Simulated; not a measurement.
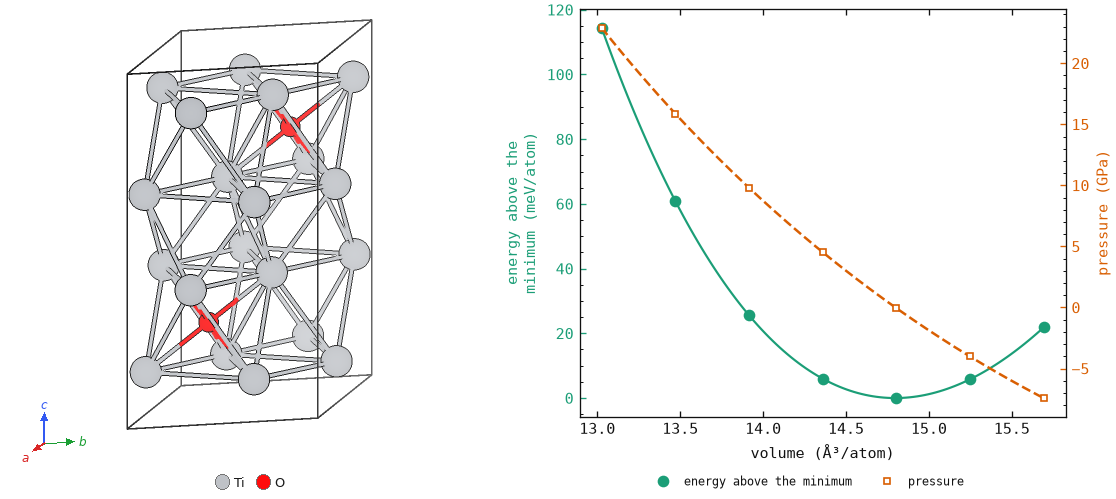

The figure shows the energy above the minimum and pressure against volume for Ti₆O, space group P-31c (No. 163). The conventional cell is drawn beside the plot.

Structure:
```cif
data_structure
_symmetry_space_group_name_H-M 'P 1'
_symmetry_Int_Tables_number 1
_cell_length_a 5.0534
_cell_length_b 5.0534
_cell_length_c 9.3706
_cell_angle_alpha 90.000
_cell_angle_beta 90.000
_cell_angle_gamma 120.000
_cell_volume 207.24
loop_
_atom_site_label
_atom_site_type_symbol
_atom_site_fract_x
_atom_site_fract_y
_atom_site_fract_z
_atom_site_occupancy
Ti1 Ti 0.66812 0.00414 0.11950 1
Ti2 Ti 0.99586 0.66398 0.11950 1
Ti3 Ti 0.33602 0.33188 0.11950 1
Ti4 Ti 0.00414 0.66812 0.61950 1
Ti5 Ti 0.66398 0.99586 0.61950 1
Ti6 Ti 0.33188 0.33602 0.61950 1
Ti7 Ti 0.33188 0.99586 0.88050 1
Ti8 Ti 0.00414 0.33602 0.88050 1
Ti9 Ti 0.66398 0.66812 0.88050 1
Ti10 Ti 0.99586 0.33188 0.38050 1
Ti11 Ti 0.33602 0.00414 0.38050 1
Ti12 Ti 0.66812 0.66398 0.38050 1
O1 O 0.33333 0.66667 0.75000 1
O2 O 0.66667 0.33333 0.25000 1
```

How it was computed, with an electronic-structure code: third-order Birch-Murnaghan fit to density functional energies at scaled volumes of the given relaxed cell, shape and atoms relaxed at each volume (as far as symmetry leaves them free); energies count from the fitted minimum; plane waves with PAW datasets, Γ-centred k mesh. Level: PBEsol, no spin polarisation.

```
       setting     value
   wave cutoff    420 eV
        k mesh   12×12×4
   occupations  Gaussian
smearing width    0.1 eV
```

### Give the fitted equation-of-state parameters.

A third-order Birch–Murnaghan fit gives V0 = 14.80 Å³/atom, B0 = 142 GPa and B′ = 3.7.

### How does the pressure vary with volume?

It falls from 22.91 GPa at volume 13.026 Å³/atom to −7.42 GPa at 15.691 Å³/atom, and changes sign near 14.80 Å³/atom.

### Is there a gap?

No, the levels on the k mesh show a metal at every point.

Keep in mind: no spin polarisation, a magnetic state may lie lower.

Wall time of the runs with 14 atoms in the input, where recorded: PBEsol fixed-volume relaxation (6 runs), 4.4 to 5.2 min each; PBEsol cell relaxation, 7.7 min. They ran on 4 threads of AMD EPYC (Zen 3). Launch command: `dft run input.yaml --threads 4 --pin off --max-ram 10240MiB --backend cpu --events-out ev --progress --plain --runs-dir out`. Each time covers all that its run computed. The hosts were shared, so the times are rough. The program was a development build.
